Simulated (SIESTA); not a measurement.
**Ir: 7 runs along one coordinate**

System: Ir (1 atom in the cell).
Method: Kohn-Sham DFT of a periodic cell, PBEsol, PseudoDojo 0.4 standard, converted to PSML, no spin polarisation (SIESTA 5.4.2).

The 7 runs differ only in the geometry, by an even scaling of the cell at fixed fractional positions. The structure derives from an entry of the Crystallography Open Database.

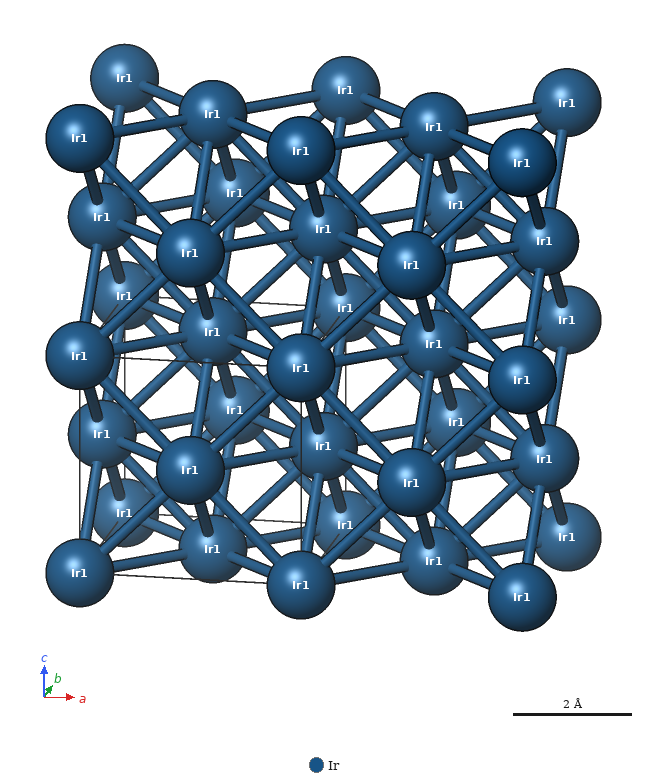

Figure 1. The structure of run 4 (ball-and-stick view of the cell 4 times as large as that of the calculation, set on its symmetry axes, repeated 2 × 1 × 2, seen slightly off an axis; atoms are numbered from 1 in the order of the input). An atom can appear more than once, as a periodic image.

**Input of run 4**
```
SystemName                      Iridium
SystemLabel                     Ir
NumberOfSpecies                 1
NumberOfAtoms                   1
%block ChemicalSpeciesLabel
  1  77 Ir
%endblock ChemicalSpeciesLabel

LatticeConstant                 1.0 Ang
%block LatticeVectors
     0.0000000000     1.9156000000     1.9156000000
     1.9156000000     0.0000000000     1.9156000000
     1.9156000000     1.9156000000     0.0000000000
%endblock LatticeVectors
AtomicCoordinatesFormat         Fractional
%block AtomicCoordinatesAndAtomicSpecies
     0.0000000000     0.0000000000     0.0000000000  1  Ir
%endblock AtomicCoordinatesAndAtomicSpecies

%block kgrid.MonkhorstPack
   12   0   0  0.0
    0  12   0  0.0
    0   0  12  0.0
%endblock kgrid.MonkhorstPack
XC.Functional                   GGA
XC.Authors                      PBEsol
PAO.BasisSize                   DZP
PAO.EnergyShift                 0.003 Ry
Mesh.Cutoff                     800 Ry
OccupationFunction              FD
ElectronicTemperature           0.05 eV
MaxSCFIterations                120
SCF.MustConverge                false
SCF.Mixer.Method                Pulay
SCF.Mixer.Weight                0.25
SCF.Mixer.History               8
SCF.DM.Tolerance                5.0e-05
SCF.H.Tolerance                 1.0e-03 eV
WriteForces                     true
Charge.Mulliken                 end
Charge.Hirshfeld                end
Charge.Voronoi                  end
SaveRho                         true
SaveElectrostaticPotential      true
%block PAO.Basis
  Ir 5
  n=5 0 2
    2.799 0.000
  n=6 0 2
    6.762 0.000
  n=5 1 2
    3.326 0.000
  n=6 1 1
    6.762
  n=5 2 2
    5.613 0.000
%endblock PAO.Basis
```

Command:
```bash
siesta Ir.fdf > Ir.out 2>&1
```

Lattice vectors (Å) and fractional positions of run 4:
```
   0.000000    1.915600    1.915600
   1.915600    0.000000    1.915600
   1.915600    1.915600    0.000000
Ir  0.000000  0.000000  0.000000
```

Run 3 has the same physical settings and fractional positions; its lattice vectors (Å) are:
```
   0.000000    1.902743    1.902743
   1.902743    0.000000    1.902743
   1.902743    1.902743    0.000000
```

**Results, with one run withheld**

| run | volume per atom (Å³) | free energy per atom, from the lowest run given (meV) | pressure (GPa) |
| --- | --- | --- | --- |
| 1 | 13.215 | 90.03 | 32.93 |
| 2 | 13.496 | 42.18 | 21.95 |
| 3 | 13.778 | ? | ? |
| 4 | 14.059 | 0.00 | 3.18 |
| 5 | 14.340 | 1.01 | −4.06 |
| 6 | 14.621 | 14.51 | −11.19 |
| 7 | 14.902 | 39.59 | −17.01 |

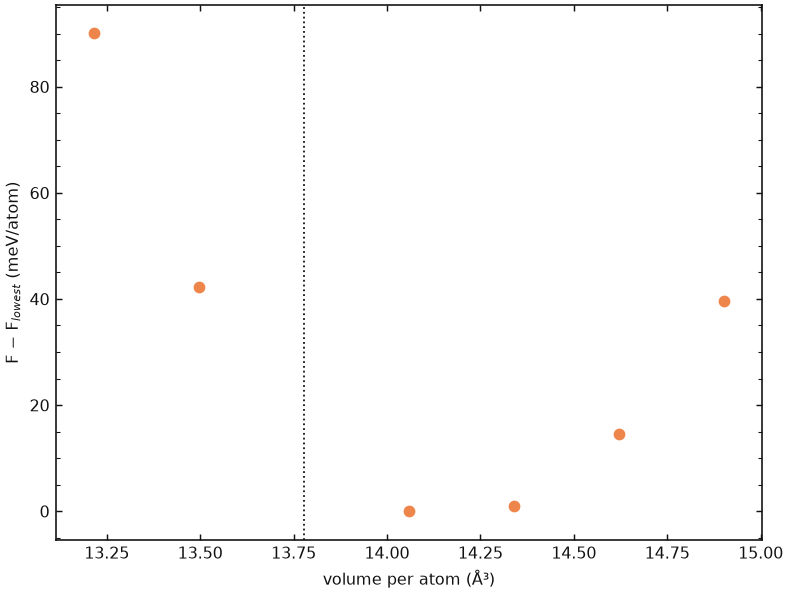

Figure 2. Free energy per atom of the runs given; the dotted line marks run 3.

What should run 3 give?

A cubic polynomial in V^(−2/3) (the Birch–Murnaghan form), fitted to the 6 runs given, misses them by at most 0.20 meV per atom. With x = V^(−2/3) − 0.17146 Å⁻², it reads F = −0.63023 + 1915.1 x + 1.3386e+06 x² + 5.2114e+06 x³ (meV per atom). At run 3 it gives 12.93 meV per atom, and the run itself gives 12.93. The slope of the fit gives a pressure −dF/dV of 11.88 GPa there, and the run prints 11.67 GPa. The two needn't agree exactly: the fit is approximate, and the printed stress carries an error of its own. The fit has its minimum at 14.174 Å³ per atom, where V d²F/dV² gives 389 GPa: the bulk modulus at this level, since symmetry fixes the shape and the positions.

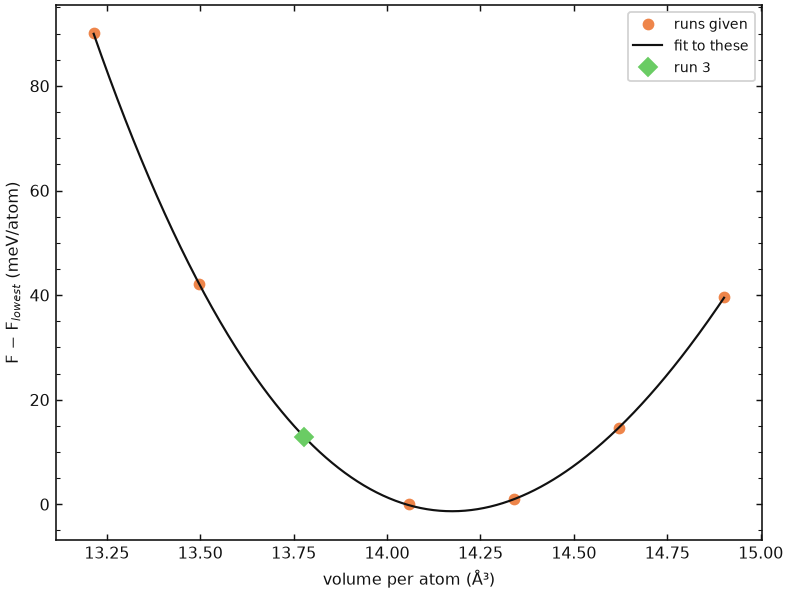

Figure 3. The fit and the withheld run.

**Some lines of the output (run 3)**
```
[...]
outcell: Cell volume (Ang**3)        :     13.7775
stepf: Fermi-Dirac step function
siesta: Etot    =     -3128.210799
siesta: FreeEng =     -3128.214781
        iscf     Eharris(eV)        E_KS(eV)     FreeEng(eV)     dDmax    Ef(eV) dHmax(eV)
siesta: E_KS(eV) =            -3129.0247
siesta: E_KS - E_eggbox =     -3129.0247
siesta: Etot    =     -3129.024727
siesta: FreeEng =     -3129.029184
siesta:         Fermi =      -2.587437
siesta: Cell volume =         13.777504 Ang**3
    Orbital volume contribution        =           0.779117 eV
```

Notes on the run: xc_check: WARNING: Pseudopotential generated with GGA PBE functional. Points of doubt noted for this run: mulliken charges mean little with such far-reaching orbitals; valence orbitals made in semicore potential. Spin–orbit coupling is left out, which matters for Ir. With a small basis of atomic orbitals these values can differ much from converged plane-wave results.

Time and hardware: 6 timed runs behind this (PBEsol single point) took 27 to 30 s of wall time each (median 28 s), on one thread of AMD EPYC 9R45 (Zen 5). Launch command of the longest: `siesta < Ir.fdf > Ir.out 2>&1`. The hosts were shared, so the times are rough.
